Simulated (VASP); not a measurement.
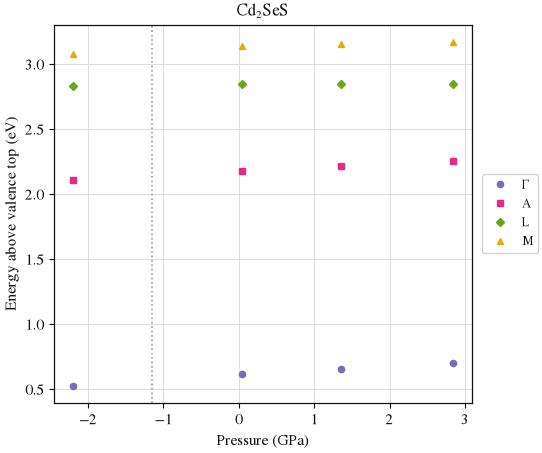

Lowest conduction level at each named k point, counted from the valence-band top at Γ. One run is left out (dotted line).

System: Cd2SeS, space group P3m1 (No. 156), 4 atoms in the cell. The cell is scaled at fixed shape and fractional positions. At 25.64 Å³/atom, a = 4.169 Å, c = 6.812 Å (hexagonal axes). Computed with VASP 6.6.1: LDA, VASP PAW LDA potentials, release 64 (Cd, Se, S), no spin polarisation, no spin-orbit coupling, 6×6×4 k mesh, 520 eV cutoff.

```
pressure  Γ (eV)  A (eV)  L (eV)  M (eV)  volume (Å³/atom)
−2.2 GPa    0.52    2.10    2.83    3.08             26.66
 0.0 GPa    0.61    2.18    2.84    3.13             25.64
 1.4 GPa    0.66    2.22    2.85    3.15             25.12
 2.8 GPa    0.70    2.25    2.85    3.17             24.61
```

### Estimate the values at −1.1 GPa.

Fits through the other points give 0.56 eV at Γ, 2.14 eV at A, 2.84 eV at L and 3.10 eV at M (straight lines). The run itself gives 0.57, 2.14, 2.84 and 3.11 eV, within 0.01 eV of the estimates.

### What are the pressure coefficients?

Straight lines through the points have slopes of +35 at Γ, +29 at A, +3 at L and +19 at M (meV per GPa).

### Which of these conduction levels is lowest, and does that change?

The lowest is the one at Γ, over the whole range, so among these points the gap stays direct.

Spin-orbit coupling is left out, which matters for Se. LDA, GGA and most meta-GGA functionals understate gaps. The cell comes from a database of computed structures, and whether it is the stable form of this composition wasn't checked.

Timing: 5 timed runs behind this (LDA equation of state; inputs of 4 atoms) took 14 to 18 s of wall time each (median 16 s), on 2 MPI ranks of Intel Xeon Platinum 8375C (Ice Lake). Launch command: `mpirun -np 2 vasp_std > vasp.out`. The hosts were shared, so the times are rough.
